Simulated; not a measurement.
# Band-structure calculation of SnBi2Te4

- system: SnBi2Te4 (R-3m, 7 atoms in the cell)
- method: DFT LDA, scalar-relativistic, plane waves, PAW, no spin polarisation

The structure comes from a database or a generator, so it may or may not be a known phase. Figures and captions count atoms from 1; the log counts them from 0 in places.

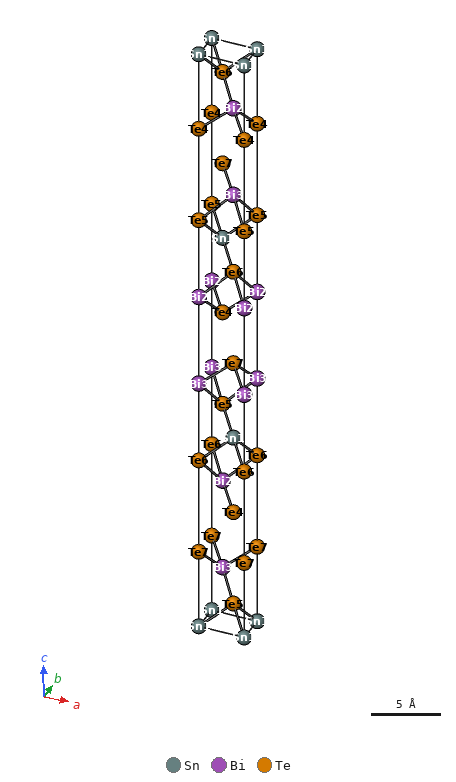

The structure (ball-and-stick view of the cell 3 times as large as that of the calculation, set on its symmetry axes, seen slightly off an axis; atoms are numbered from 1 in the order of the input). An atom can appear more than once, as a periodic image. Near neighbours in the periodic cell (some may lie outside the picture): Sn has 6 Te at 3.19 Å; Bi has 6 Te at 3.09 to 3.30 Å; Te has 3 Bi at 3.09 Å; Te has 3 Bi at 3.30 Å and 3 Sn at 3.19 Å.

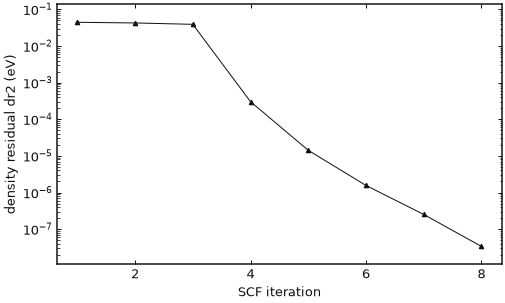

Convergence of the self-consistent field: density residual dr2 against the SCF iteration. The residual falls at every step.

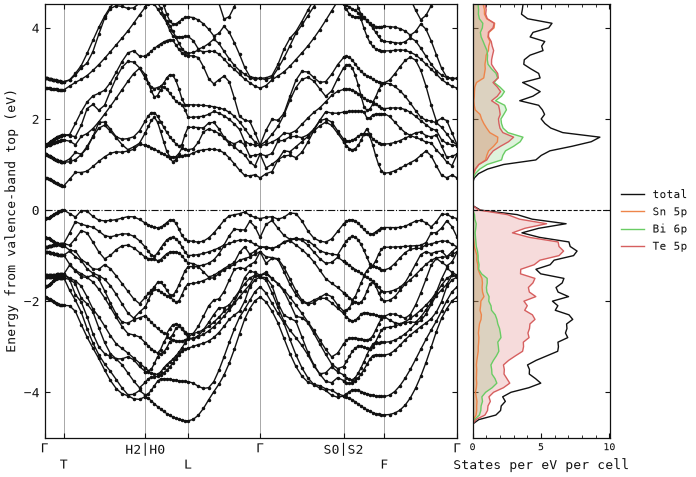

Band structure along Γ–T–H2|H0–L–Γ–S0|S2–F–Γ and density of states (projected on Löwdin-orthogonalised atomic shells), with energies from the valence-band top. There is a gap of 0.54 eV on this path, direct, at T.

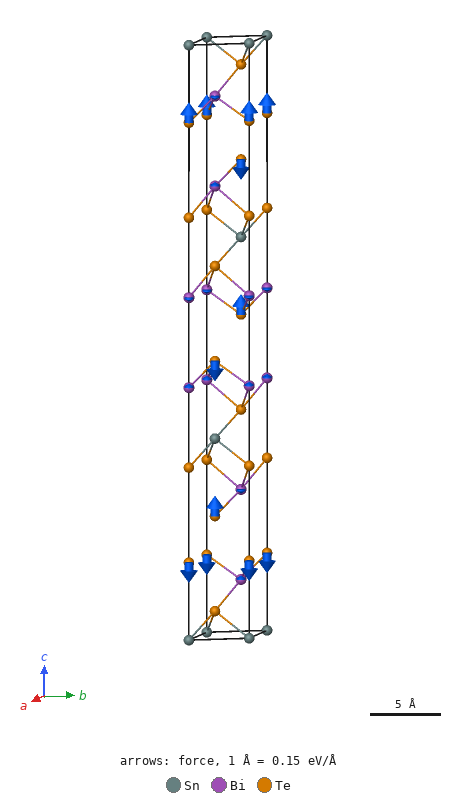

Forces on the atoms as blue arrows (ball-and-stick view of the cell 3 times as large as that of the calculation, set on its symmetry axes, seen slightly off an axis); the smallest are left out. The largest act on Te4, Te7 (0.22 eV/Å). Atoms are counted from 1 in the order of the input and aren't labelled in the picture. The geometry is not a stationary point of this energy.

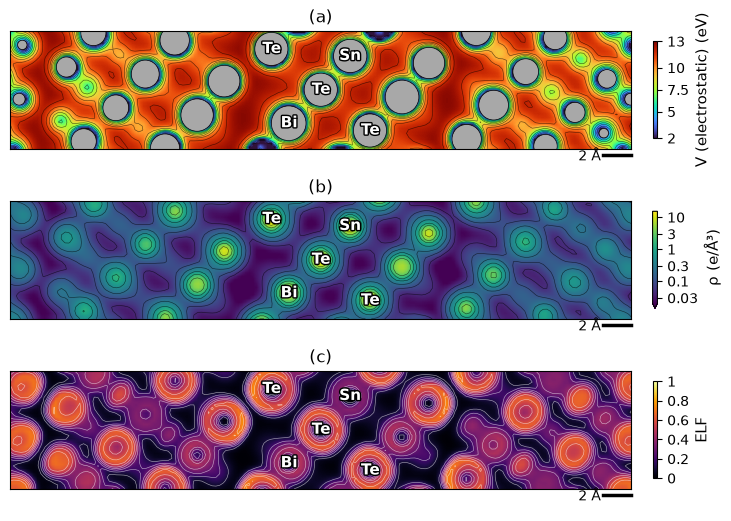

(a) electrostatic potential energy of an electron; (b) valence electron density; (c) electron localisation function on the (111) plane of the conventional cell. Grey discs, where drawn, cover atomic cores. Atoms in the plane: Sn, Bi and Te. Sn–Te (3.19 Å): ρ at the midpoint is about 0.21 e/Å³; the ELF peaks at about 0.65 in the valence shell of Te, 1.3 Å from its nucleus, and drops to about 0.35 between the two atoms. Bi–Te (3.30 Å): ρ is about 0.19 e/Å³ halfway; the ELF peaks at about 0.65 in the valence shell of Te, 1.3 Å from its nucleus, and drops to about 0.30 between the two atoms. Away from the nuclei the density in this plane falls to 0.008 e/Å³ at its lowest. The strong features right at Bi lie inside the PAW spheres (semicore, d or f shells) and say nothing about bonding. Outside the cores the potential energy rises away from the atoms and is highest about 2.7 Å from the nearest atoms; outside the discs it spans about 10 eV, and its zero is arbitrary. The fields are those of the smooth PAW valence density.

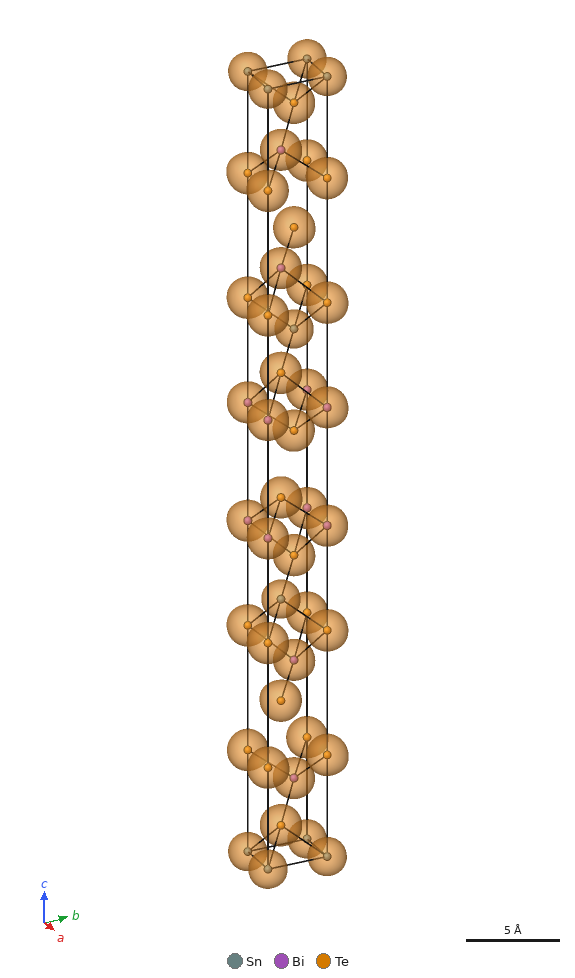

Isosurface of the valence electron density at 0.4 e/Å³ (orange), seen slightly off an axis. Sticks mark near contacts. The outline is the cell set on symmetry axes. At this value the density breaks into separate islands; it holds about 75 % of the electrons treated as valence (semicore included). It is pinched off along the Bi–Te (3.09 Å), Sn–Te (3.19 Å) and Bi–Te (3.30 Å) contacts. On the grid the lowest density along these lines, outside the cores, is 0.28 e/Å³ (Bi–Te, 3.09 Å), 0.2 e/Å³ (Sn–Te, 3.19 Å) and 0.18 e/Å³ (Bi–Te, 3.30 Å).

The input that produced these results follows, with the program's output.

Input
```yaml
crystal:
  lattice:
    - [2.233743035, 1.2896521442, 14.4360283341]
    - [-2.233743035, 1.2896521442, 14.4360283341]
    - [0.0, -2.5793042834, 14.4360283346]
  atoms:
    - { symbol: Sn, position: [0.0, 0.0, 0.0] }
    - { symbol: Bi, position: [0.5756513792, 0.5756513792, 0.5756513792] }
    - { symbol: Bi, position: [0.4243486208, 0.4243486208, 0.4243486208] }
    - { symbol: Te, position: [0.8697423137, 0.8697423137, 0.8697423137] }
    - { symbol: Te, position: [0.7100038253, 0.7100038253, 0.7100038253] }
    - { symbol: Te, position: [0.2899961747, 0.2899961747, 0.2899961747] }
    - { symbol: Te, position: [0.1302576863, 0.1302576863, 0.1302576863] }
basis:
  ecutwfc: 420
kpoints:
  mp_grid: { grid: [12, 12, 12] }
  band_path:
    path:
      - [[0.0, 0.0, 0.0], [0.5, 0.5, 0.5], [0.82801276, 0.17198724, 0.5]]
      - [[0.5, -0.17198724, 0.17198724], [0.5, 0.0, 0.0], [0.0, 0.0, 0.0], [0.33599362, -0.33599362, 0.0]]
      - [[0.66400638, 0.0, 0.33599362], [0.5, 0.0, 0.5], [0.0, 0.0, 0.0]]
    npoints: 14
hamiltonian:
  xc: lda
scf:
  occupations: { method: gaussian, width: 0.02 }
  n_extra_bands: 17
output:
  forces: true
  stress: true
  eigenvalues: true
  populations: true
  dos: { projected: true, de: 0.02, nscf_kmesh: { grid: [18, 18, 18] } }
  bader: true
  write_density: true
  write_potential: true
  elf: true
  volumetric_format: npy
```

Launch command:
```bash
dft run input.yaml --threads 1 --pin off --max-ram 2560MiB --backend cpu --events-out ev --progress --plain --runs-dir out
```

Output
```
basis.fft_grid_basis auto: the FFT boxes are laid along the combinations [[1, -1, 0], [0, 1, 0], [0, -1, 1]] of the cell's own vectors, 4.467, 14.665 and 4.467 Å long. The dense box has 30×100×30 points. Along the cell's own vectors, as sized, it would have 100×100×100, 11.11 times as many. Of the 12 symmetry operations that the crystal satisfies within crystal.symmetry.tolerance (time reversal apart; of a slab, those that keep its plane) the dense box along the cell's own vectors carries 12, and the one as laid loses 8 of those. basis.fft_grid_basis: typed keeps the cell's own vectors: state it where this run's energies or levels are differenced outside the engine with another run's, or held beside a run that keeps those vectors. Those combinations have planes normal to reciprocal vector 3, as the cell's own vectors have. Each planar average written beside output.write_density, output.write_potential has a row for each plane of the box: 30. The volumetric files lie along those combinations, not along the cell's own vectors: a cube or XSF file states them, and fields.json those of NumPy files.
scf.n_extra_bands = 17 over 54 filled bands (N_el = 108.0): the run solves 71 bands
Engine: dft, x86_64-unknown-linux-gnu
Pseudopotentials: kind: paw
Pseudopotential: Sn, paw, valence charge 14, recommended cutoff 420 eV (normal), Sn.paw
Pseudopotential: Bi, paw, valence charge 15, recommended cutoff 420 eV (normal), Bi.paw
Pseudopotential: Te, paw, valence charge 16, recommended cutoff 420 eV (normal), Te.paw
Functional definition: SPW92
  exchange = slater_x
  correlation = pw_c
Crystal: 7 atoms, lattice volume = 249.520 Å³
Basis set: ecut = 420 eV, 4915 PW (Γ), FFT grids on a1−a2, a2, −a2+a3
Bands: 71, of which v1, the nominal top of the filled ones, is band 54 counted from 1 (53 counted from 0)
Symmetry: 12 space group operations
Space group: R-3m (ITA 166), of the structure as read, at distance tolerance 6.3e-5 Å
k-points: 189 of 1728
Non-local potential: Sn, projectors of the file, l = 0: 2, l = 1: 2, l = 2: 2, l = 3: 2
Non-local potential: Bi, projectors of the file, l = 0: 2, l = 1: 2, l = 2: 2, l = 3: 2
Non-local potential: Te, projectors of the file, l = 0: 2, l = 1: 2, l = 2: 2, l = 3: 2
PAW form: soft (Blöchl's): semilocal exchange-correlation on the pseudo side does not see the compensation charge
PAW frozen core: Sn, regenerated for the run's functional, and the local potential with it (the file was generated under x = pbe(κ = 0.804, μ = 0.2195149727645171), c = pbe(β = 0.06672455060314922))
PAW frozen core: Bi, regenerated for the run's functional, and the local potential with it (the file was generated under x = pbe(κ = 0.804, μ = 0.2195149727645171), c = pbe(β = 0.06672455060314922))
PAW frozen core: Te, regenerated for the run's functional, and the local potential with it (the file was generated under x = pbe(κ = 0.804, μ = 0.2195149727645171), c = pbe(β = 0.06672455060314922))
PAW one-centre angular grid: Sn, 590 points (default); XC on 64 Gauss nodes
PAW one-centre angular grid: Bi, 590 points (default); XC on 64 Gauss nodes
PAW one-centre angular grid: Te, 590 points (default); XC on 64 Gauss nodes
Initial density: superposition of atomic densities (neutral atoms: chi_scale 0, normalization atom), corrected by the library's trained network
Initial wavefunctions: pseudopotential atomic-orbital guess
Functional: x = slater, c = lda
SCF iter   1: F=—  HF=-57361.423971 eV  |F-HF|=—  |Δ(HF+E_count)|=         —  Δρ=4.22e-3  dr2=4.44e-2  ethr=1.77e-3  ⟨swp⟩=7.1  Hψ=59099  notcnv=0  defer=772
preconditioner: auto → Resta (q_TF=auto, 2.373 Å⁻¹)  ε∞=3.3  [insulator: Δε(μ)=0.461 eV  Ē_g=9.486 eV  σ=0.020 eV  W_gap=1.00  n_scr=58 (ndim 8)  ℏωp=14.5 eV  f_vac=0.033  D(μ)=0.00/eV (n_scr^D=0)  ε∞_Penn≈3.3]
SCF iter   2: F=—  HF=-57361.413540 eV  |F-HF|=—  |Δ(HF+E_count)|=   1.04e-2  Δρ=2.24e-3  dr2=4.26e-2  ethr=4.11e-5  ⟨swp⟩=3.0  Hψ=22393  notcnv=0  defer=1817
SCF iter   3: F=—  HF=-57361.412452 eV  |F-HF|=—  |Δ(HF+E_count)|=   1.09e-3  Δρ=1.46e-3  dr2=3.91e-2  ethr=3.94e-5  ⟨swp⟩=2.9  Hψ=15189  notcnv=0  defer=1817
SCF iter   4: F=—  HF=-57361.409524 eV  |F-HF|=—  |Δ(HF+E_count)|=   2.93e-3  Δρ=3.66e-4  dr2=3.02e-4  ethr=3.62e-5  ⟨swp⟩=2.0  Hψ=13091  notcnv=0  defer=1817
SCF iter   5: F=—  HF=-57361.409465 eV  |F-HF|=—  |Δ(HF+E_count)|=   5.90e-5  Δρ=7.97e-5  dr2=1.42e-5  ethr=2.80e-7  ⟨swp⟩=3.1  Hψ=21008  notcnv=0  defer=1817
SCF iter   6: F=—  HF=-57361.409360 eV  |F-HF|=—  |Δ(HF+E_count)|=   1.05e-4  Δρ=2.38e-5  dr2=1.56e-6  ethr=1.32e-8  ⟨swp⟩=2.0  Hψ=20750  notcnv=0  defer=1817
SCF iter   7: F=—  HF=-57361.409360 eV  |F-HF|=—  |Δ(HF+E_count)|=   4.00e-7  Δρ=6.14e-6  dr2=2.52e-7  ethr=1.45e-9  ⟨swp⟩=2.0  Hψ=15327  notcnv=0  defer=1817
SCF iter   8: F=-57361.409360 eV  HF=-57361.409360 eV  |F-HF|=6.66e-9  |Δ(HF+E_count)|=   1.39e-8  Δρ=2.30e-6  dr2=3.37e-8  ethr=9.26e-11  ⟨swp⟩=19.3  Hψ=117032  notcnv=0
SCF 1 converged in 8 iterations: F = -57361.409360 eV  dr2 = 3.37e-8
  greatest PAW one-centre occupation: 0.999 electrons in one spin orbital (limit 2), on the Te atom at site 6 (counted from 0), in its partial waves of l = 2
NSCF: frozen V_eff on 101 k-points
NSCF: frozen V_eff on 580 k-points
SCF converged after 8 iterations
Free energy (F): -57361.409360 eV
Harris-Foulkes:  -57361.409360 eV  (|F-HF|=6.66e-9)
Internal energy: -57361.409360 eV  (E = F + TS)
E sigma→0 (E₀):  -57361.409360 eV
Fermi energy:    7.993503 eV
--- Per-component energies (eV) ---
  E_band       = -1475.776084
  E_kinetic    = 1513.695044
  E_local      = -9893.552163  (includes V_loc(G=0)·N_el)
  E_nonlocal   = -117.891561
  E_hartree    = 5143.011612
  E_xc         = -1174.717804
  E_vxc        = -805.854502  (∫ρ·V_xc dr)
  E_paw        = -42736.768904  (= ΣΔE_a)
  E_vpaw       = -2458.196294  (= ΣTr[D̂ρ^β])
  E_aug_tail   = -0.001842  (compensation charges beyond the density's cutoff)
  E_ewald      = -10098.313517
  E_core_change = 3.129773  (= ΣΔE_core)
  E_smearing   = -0.000000  (= −TS)
  E_closure    = 0.000000  (closes the sum)
  Σ components = -57361.409360   (vs F -57361.409360, Δ=0.00e0)
--- Forces (eV/Å), atoms counted from 1 ---
  atom   1  Sn     0.00000000     0.00000000    -0.00000000
  atom   2  Bi     0.00000000    -0.00000000    -0.04429377
  atom   3  Bi     0.00000000     0.00000000     0.04429377
  atom   4  Te    -0.00000000     0.00000000     0.22285051
  atom   5  Te     0.00000000     0.00000000     0.00327836
  atom   6  Te     0.00000000    -0.00000000    -0.00327836
  atom   7  Te     0.00000000    -0.00000000    -0.22285051
  max |Σ_I F_I| component: 2.78e-17 eV/Å
--- Stress (GPa, compression-positive) ---
       -3.240504       0.000000       0.000000
        0.000000      -3.240504      -0.000000
        0.000000      -0.000000      -3.380366
  P = ⅓ Tr σ = -3.2871 GPa (-32.871 kbar)
--- Band table (eV; the first three rows and the last of 189) ---
  k-point 0: bands = ["-28.5893", "-28.5893", "-28.5890", "-28.5890", "-28.5739", "-28.5739", "-28.5729", "-28.5729", "-28.5664", "-28.5664", "-28.4430", "-28.4428", "-28.4402", "-28.4402", "-28.4399", "-28.4399", "-28.4198", "-28.4198", "-28.4197", "-28.4197", "-15.1427", "-15.1427", "-15.1427", "-15.1427", "-15.1322", "-15.1322", "-15.1299", "-15.1299", "-15.1299", "-15.1299", "-13.4261", "-13.4261", "-13.4159", "-13.4144", "-13.4144", "-5.0294", "-4.8967", "-3.6126", "-2.9965", "-1.3396", "-0.6951", "1.8270", "5.7851", "6.0111", "6.2212", "6.2212", "6.2613", "6.2613", "6.7780", "6.7780", "6.8822", "6.8822", "7.0917", "7.5061", "8.3992", "8.9211", "8.9211", "9.1045", "9.1203", "9.1203", "10.3698", "10.5856", "10.5856", "12.8682", "13.5224", "13.6608", "13.6608", "14.0268", "14.1390", "14.1390", "14.1656"]
  k-point 1: bands = ["-28.5893", "-28.5892", "-28.5890", "-28.5890", "-28.5740", "-28.5739", "-28.5730", "-28.5729", "-28.5664", "-28.5664", "-28.4430", "-28.4428", "-28.4402", "-28.4402", "-28.4399", "-28.4399", "-28.4198", "-28.4197", "-28.4197", "-28.4197", "-15.1432", "-15.1432", "-15.1422", "-15.1422", "-15.1318", "-15.1318", "-15.1302", "-15.1302", "-15.1298", "-15.1298", "-13.4266", "-13.4258", "-13.4156", "-13.4145", "-13.4142", "-4.9741", "-4.8432", "-3.5697", "-2.9685", "-1.3566", "-0.7599", "1.7643", "5.4651", "5.6414", "5.8988", "6.0144", "6.1643", "6.3693", "6.4087", "6.6508", "6.7850", "7.0209", "7.3876", "7.6191", "8.4281", "8.8615", "8.8826", "9.1596", "9.3768", "9.6698", "10.5099", "10.6395", "10.6625", "12.7844", "13.0741", "13.7121", "13.7928", "13.9132", "13.9940", "14.3349", "14.4250"]
  k-point 2: bands = ["-28.5893", "-28.5891", "-28.5890", "-28.5888", "-28.5740", "-28.5740", "-28.5730", "-28.5729", "-28.5663", "-28.5663", "-28.4429", "-28.4427", "-28.4402", "-28.4402", "-28.4400", "-28.4399", "-28.4197", "-28.4197", "-28.4195", "-28.4195", "-15.1447", "-15.1447", "-15.1409", "-15.1409", "-15.1314", "-15.1314", "-15.1301", "-15.1301", "-15.1293", "-15.1293", "-13.4278", "-13.4249", "-13.4154", "-13.4143", "-13.4137", "-4.8106", "-4.6849", "-3.4474", "-2.8914", "-1.4265", "-0.9529", "1.5917", "4.7493", "5.1738", "5.4109", "5.6911", "5.7438", "5.8166", "6.4205", "6.5615", "6.5800", "7.0149", "7.2913", "7.5915", "8.6611", "9.0465", "9.1679", "9.5471", "9.7151", "10.0075", "10.7485", "10.8270", "11.2883", "12.2422", "13.0256", "13.4516", "13.9230", "13.9865", "14.2588", "14.4018", "14.7952"]
  k-point 188: bands = ["-28.5893", "-28.5893", "-28.5890", "-28.5890", "-28.5739", "-28.5739", "-28.5729", "-28.5729", "-28.5664", "-28.5664", "-28.4430", "-28.4428", "-28.4402", "-28.4402", "-28.4399", "-28.4399", "-28.4198", "-28.4198", "-28.4197", "-28.4197", "-15.1427", "-15.1427", "-15.1427", "-15.1427", "-15.1322", "-15.1322", "-15.1299", "-15.1299", "-15.1299", "-15.1299", "-13.4261", "-13.4261", "-13.4159", "-13.4144", "-13.4144", "-4.9768", "-4.9605", "-3.5173", "-3.1249", "-1.0101", "-1.0032", "1.8625", "5.6011", "6.2076", "6.2076", "6.2707", "6.2851", "6.2851", "6.7039", "6.7039", "6.9083", "6.9588", "6.9588", "7.6906", "8.2266", "8.7480", "8.7480", "9.2311", "9.3381", "9.3381", "10.3323", "10.5111", "10.5111", "12.9219", "13.4688", "13.5489", "13.5585", "13.5585", "14.5063", "14.5063", "14.6538"]
--- Löwdin populations: 7 sites ---
  site symbol       q [e]
     0     Sn     13.8574
     1     Bi     14.6461
     2     Bi     14.6461
     3     Te     16.1319
     4     Te     16.1849
     5     Te     16.1849
     6     Te     16.1319
  spilling = 0.002009 (of n_electrons = 108.000000)
--- Bader charges: 7 sites ---
  site symbol  charge [e]  shift [e]
     0     Sn      0.6243     0.0000
     1     Bi      0.6486     0.0000
     2     Bi      0.6486     0.0000
     3     Te     -0.3683     0.0000
     4     Te     -0.5925     0.0000
     5     Te     -0.5924     0.0000
     6     Te     -0.3683     0.0000
  estimated error of the sums over rays = 3.0e-4 e
```

File bader_charges.tsv
```
# site	symbol	x_ang	y_ang	z_ang	partial_charge_e	electrons	volume_ang3	relative_density_drop	shared_charge_e	partial_wave_shift_e
# quadrature_error_electrons = 3.0e-4
0	Sn	0.0000	0.0000	0.0000	0.62431	49.37569	26.92	-	0.62431	0.00000
1	Bi	0.0000	0.0000	24.9304	0.64861	82.35139	29.15	-	0.64861	0.00000
2	Bi	0.0000	0.0000	18.3777	0.64861	82.35139	29.15	-	0.64861	0.00000
3	Te	0.0000	0.0000	37.6669	-0.36831	52.36831	43.76	-	-0.36831	0.00000
4	Te	0.0000	0.0000	30.7489	-0.59247	52.59247	38.39	-	-0.59247	0.00000
5	Te	0.0000	0.0000	12.5592	-0.59245	52.59245	38.39	-	-0.59245	0.00000
6	Te	0.0000	0.0000	5.6412	-0.36830	52.36830	43.76	-	-0.36830	0.00000
```

Results in brief

```json
{"quantity": "outcome", "value": "converged"}
{"quantity": "space group (tolerance 0.01 Å)", "value": "R-3m (166)"}
{"quantity": "electrons treated", "value": "108"}
{"quantity": "free energy", "value": "−57361.4094 eV"}
{"quantity": "Fermi energy", "value": "7.994 eV"}
{"quantity": "gap on the k-point mesh", "value": "0.47 eV"}
{"quantity": "gap on the band path", "value": "0.54 eV"}
{"quantity": "pressure", "value": "−3.29 GPa"}
{"quantity": "largest force (length of the vector)", "value": "0.223 eV/Å"}
{"quantity": "hardware", "value": "1 thread of Intel Xeon (Granite Rapids), 192 GiB of memory available, shared host"}
{"quantity": "wall time", "value": "7.8 min"}
{"quantity": "peak memory", "value": "2.2 GiB"}
```

Remarks

Spin–orbit coupling is left out, which matters for Bi.
